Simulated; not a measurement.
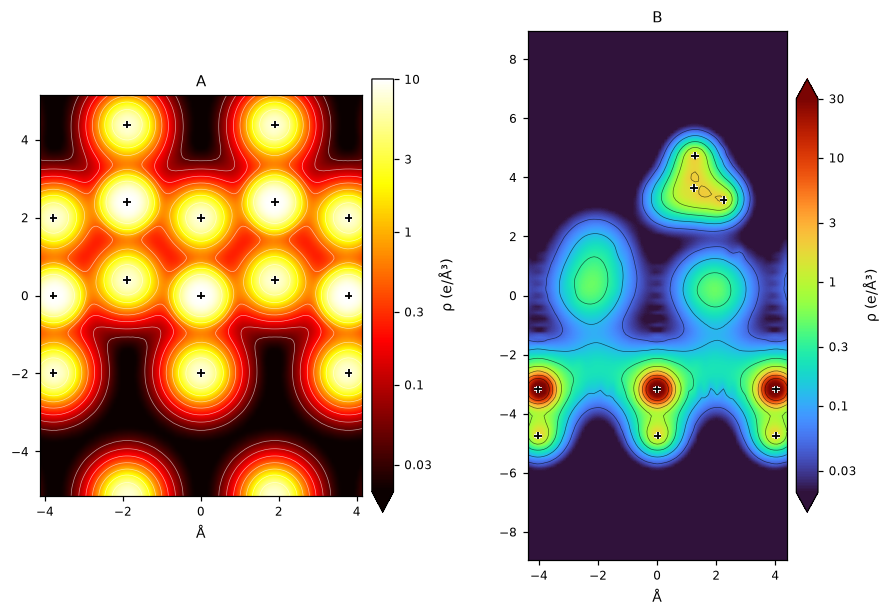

The valence charge density (pseudo) of 2 systems, each on a plane through atoms (crosses mark nuclei in the plane).

These are results of an electronic-structure code, DFT PBE+D3(BJ), scalar-relativistic, plane waves, PAW, not measurements.

System 1: TiO2, the (100) plane of the conventional cell. Space group I4₁/amd; computed without spin polarisation.

```cif
data_structure
_symmetry_space_group_name_H-M 'P 1'
_symmetry_Int_Tables_number 1
_cell_length_a 3.7874
_cell_length_b 3.7874
_cell_length_c 9.5712
_cell_angle_alpha 90.000
_cell_angle_beta 90.000
_cell_angle_gamma 90.000
_cell_volume 137.29
loop_
_atom_site_label
_atom_site_type_symbol
_atom_site_fract_x
_atom_site_fract_y
_atom_site_fract_z
_atom_site_occupancy
Ti1 Ti 0.00000 0.00000 0.00000 1
Ti2 Ti 0.50000 0.50000 0.50000 1
Ti3 Ti 0.00000 0.50000 0.25000 1
Ti4 Ti 0.50000 0.00000 0.75000 1
O1 O 0.00000 0.00000 0.20811 1
O2 O 0.50000 0.50000 0.70811 1
O3 O 0.00000 0.50000 0.45811 1
O4 O 0.50000 0.00000 0.95811 1
O5 O 0.00000 0.50000 0.04189 1
O6 O 0.50000 0.00000 0.54189 1
O7 O 0.00000 0.00000 0.79189 1
O8 O 0.50000 0.50000 0.29189 1
```

System 2: Ge16H7CF (slab), the (100) plane of the calculation cell, a cut from vacuum to vacuum. 

Q: Which map belongs to which system?

A: Panel A is system 1, TiO2: the plane holds Ti and O. Ti–O (1.94 Å): ρ is about 0.74 e/Å³ halfway. Panel B is system 2, Ge16H7CF: the plane holds Ge, H and C. C–H (1.10 Å): ρ is about 2 e/Å³ halfway.

Wall time of the runs: PBE+D3(BJ) cell relaxation (6 atoms), 28 s on 8 threads of Intel Xeon Platinum 8259CL (Skylake/Cascade Lake); PBE+D3(BJ) relaxation (25 atoms), 4.9 min on 4 threads of AMD EPYC 9R45 (Zen 5). Launch command of the longer: `dft run input.yaml --threads 4 --pin off --max-ram 10240MiB --backend cpu --events-out ev --progress --plain --runs-dir out`. The times give a sense of scale, and aren't a controlled comparison. The hosts were shared, and the program was a development build.
